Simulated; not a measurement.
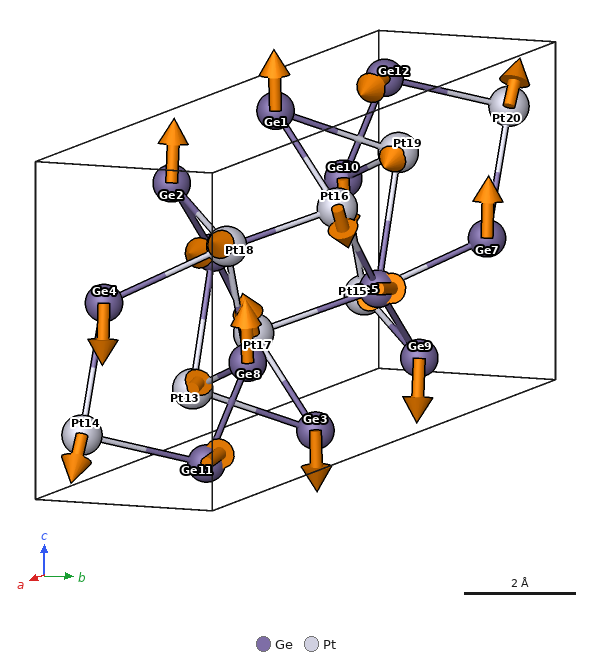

This is a relaxation of crystalline Ge$_{3}$Pt$_{2}$ (set up in Pnma). The starting structure is drawn; orange arrows show the displacements (the part carried along by the change of the cell is left out), 50 times their true length.

A ball-and-stick model of the cell of the calculation, seen slightly off an axis.

All numbers below come from an electronic-structure code, DFT PBEsol, scalar-relativistic, plane waves, PAW.

The input:
```yaml
crystal:
  lattice:
    - [16.38358977, 0.0, 0.0]
    - [0.0, 3.46873993, 0.0]
    - [0.0, 0.0, 6.20484438]
  atoms:
    - { symbol: Ge, position: [0.42921336, 0.25, 0.93748755] }
    - { symbol: Ge, position: [0.73196021, 0.25, 0.84020677] }
    - { symbol: Ge, position: [0.57078664, 0.75, 0.06251245] }
    - { symbol: Ge, position: [0.92921336, 0.25, 0.56251245] }
    - { symbol: Ge, position: [0.38849863, 0.75, 0.41148181] }
    - { symbol: Ge, position: [0.61150137, 0.25, 0.58851819] }
    - { symbol: Ge, position: [0.07078664, 0.75, 0.43748755] }
    - { symbol: Ge, position: [0.76803979, 0.75, 0.34020677] }
    - { symbol: Ge, position: [0.26803979, 0.75, 0.15979323] }
    - { symbol: Ge, position: [0.23196021, 0.25, 0.65979323] }
    - { symbol: Ge, position: [0.88849863, 0.75, 0.08851819] }
    - { symbol: Ge, position: [0.11150137, 0.25, 0.91148181] }
    - { symbol: Pt, position: [0.67073884, 0.25, 0.20803928] }
    - { symbol: Pt, position: [0.99319301, 0.25, 0.19645512] }
    - { symbol: Pt, position: [0.17073884, 0.25, 0.29196072] }
    - { symbol: Pt, position: [0.50680699, 0.75, 0.69645512] }
    - { symbol: Pt, position: [0.49319301, 0.25, 0.30354488] }
    - { symbol: Pt, position: [0.82926116, 0.75, 0.70803928] }
    - { symbol: Pt, position: [0.32926116, 0.75, 0.79196072] }
    - { symbol: Pt, position: [0.00680699, 0.75, 0.80354488] }
basis:
  ecutwfc: 420
kpoints:
  mp_grid: { grid: [4, 10, 6] }
hamiltonian:
  xc: pbesol
scf:
  occupations: { method: gaussian, width: 0.1 }
output:
  forces: true
  stress: true
  eigenvalues: true
  write_density: true
  write_potential: true
  elf: true
  volumetric_format: npy
relax:
  adjacent_minimum: "off"
  f_tol: 0.005
  max_steps: 80
  cell: { stress_tol: 0.05 }
```

Launched with:
```bash
dft run input.yaml --threads 4 --pin off --max-ram 10240MiB --backend cpu --events-out ev --progress --plain --runs-dir out
```

Question: Describe the change and its energy.

Answer: After 5 accepted moves (7 points after the start) the energy has fallen by 62.8 meV per cell of the calculation. The largest force component goes from 0.15 to 0.0031 eV/Å. Pressure: −1.84 GPa at the start and 0.00 GPa at the end. The line search rejected the trial step at point 3 of the run, counted from 0. The SCF was repeated once at an unchanged geometry on a basis and grid sized afresh for the cell, which shifted the energy by 1.9 meV per cell of the calculation at most. The largest moves relative to the cell, 0.024 Å, are those of Ge2, Ge8, Ge9 and Ge10. Ge2 goes roughly along +c. Largest moves by element: Ge 0.024 Å, Pt 0.020 Å. The drawn cell changes as follows: a 16.384 → 16.407 Å (+0.1 %), b 3.469 → 3.400 Å (−2.0 %), c 6.205 → 6.208 Å (0.0 %); the volume changes by −1.8 %. Near-neighbour distances that change, for instance: Ge1–Pt19 2.551 → 2.531 Å, Ge11–Pt18 2.553 → 2.540 Å, Ge10–Pt15 2.493 → 2.481 Å, Ge10–Pt19 2.494 → 2.489 Å. The space group stays Pnma (No. 62).

The PBEsol cell relaxation behind this (20 atoms in its input) took 23 min on 4 threads of Intel Xeon at 2.5 GHz (Skylake/Cascade Lake), with a peak memory of 3.7 GiB. The host was shared with other jobs. The program was a development build.
